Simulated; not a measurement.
System: Ti.

The calculation's input:

```
crystal:
  lattice:
    - [0.0634375, 2.03, 2.03]
    - [2.03, 0.0634375, 2.03]
    - [2.0934375, 2.0934375, 0.0]
  atoms:
    - { symbol: Ti, position: [0.0, 0.0, 0.0] }
basis:
  ecutwfc: 420
kpoints:
  mp_grid: { grid: [20, 20, 20] }
hamiltonian:
  xc: pbesol
scf:
  occupations: { method: gaussian, width: 0.15 }
output:
  forces: true
  stress: true
  eigenvalues: true
  write_density: true
  write_potential: true
  elf: true
  volumetric_format: npy
```

Run with:

```sh
dft run input.yaml --threads 1 --pin off --max-ram 2560MiB --backend cpu --events-out ev --progress --plain --runs-dir out
```

Below, planes, directions and counts refer to the conventional cell (a = 2.78 Å, b = 2.96 Å, c = 4.06 Å, α = 90.00°, β = 90.00°, γ = 90.00°).

Space group Immm; changed on purpose from its base cell (strain +0.0625 x Voigt [0, 0, 0, 0, 0, 1], atoms carried along); computed without spin polarisation.

These are results of an electronic-structure code, DFT PBEsol, scalar-relativistic, plane waves, PAW, not measurements.

Q: What can the converged valence pseudo-density and electron localisation function tell about the bonding?

A: Ti–Ti (2.87 Å): ρ at the midpoint is about 0.2 e/Å³; the ELF is about 0.25 at the midpoint; no localised pair shows between them.
Ti–Ti (2.96 Å): ρ at the midpoint is about 0.19 e/Å³; the ELF is about 0.25 at the midpoint (no shared electron pair shows on this line).

Q: Does the calculation give a band gap?

A: It has no gap at the Fermi level at this level of theory.

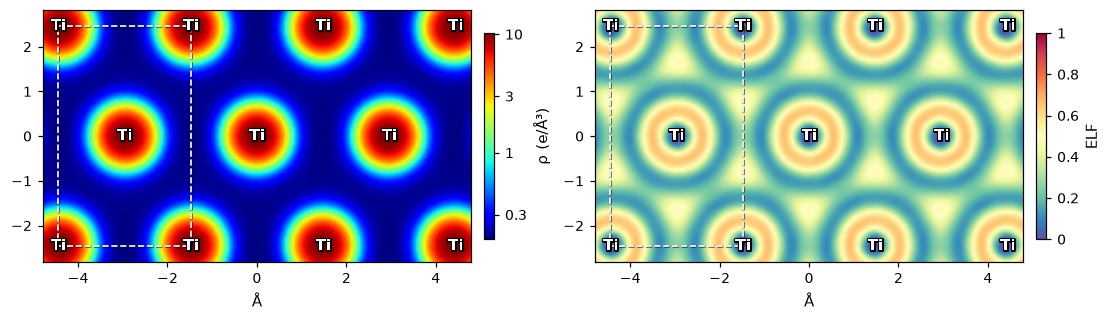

Computed valence pseudo-density and electron localisation function on the (101) plane of the conventional cell, in this order. 

Core electrons are frozen (PAW), and the valence fields are smoothed inside the atomic spheres.

Run time: the PBEsol single point behind this took 10 s of wall time on one thread of Intel Xeon Platinum 8488C (Sapphire Rapids), with a peak memory of 0.54 GiB. The host was shared, and the program was a development build.
